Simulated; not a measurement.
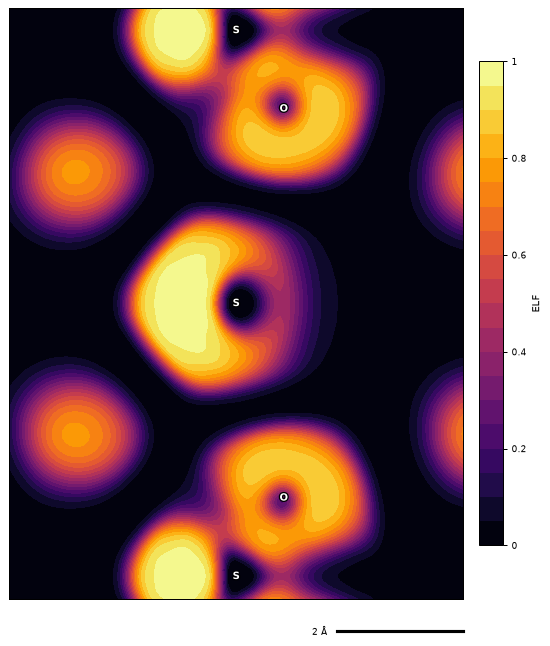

The picture shows: SO$_{2}$. Electron localisation function on the (110) plane of the conventional cell.

Space group Aea2; changed on purpose from its base cell (volume × 1.06, shape and atoms relaxed).

Computed with DFT PBEsol, scalar-relativistic, plane waves, PAW.

Core electrons are frozen (PAW), and the valence fields are smoothed inside the atomic spheres.

**What does the map show?**

- Atoms in the plane: S and O.
- Atoms just off the plane (O, 0.9 Å away) can leave unmarked features too.
- S–O (1.45 Å): the ELF peaks at about 0.80 between the atoms: a polar covalent bond.
- The ELF also peaks beside S and O, away from the bonds: lone-pair regions.

**Does the calculation give a band gap?**

It is gapped, with a Kohn–Sham gap of 2.8 eV at the computed k-points (the band edges may lie off the mesh, which would make the gap smaller).

Time and hardware: the PBEsol fixed-volume relaxation behind this (6 atoms in its input) took 85 s of wall time on one thread of Arm Neoverse V1, with a peak memory of 0.37 GiB. The host was shared, so the time is rough. The program was a development build.
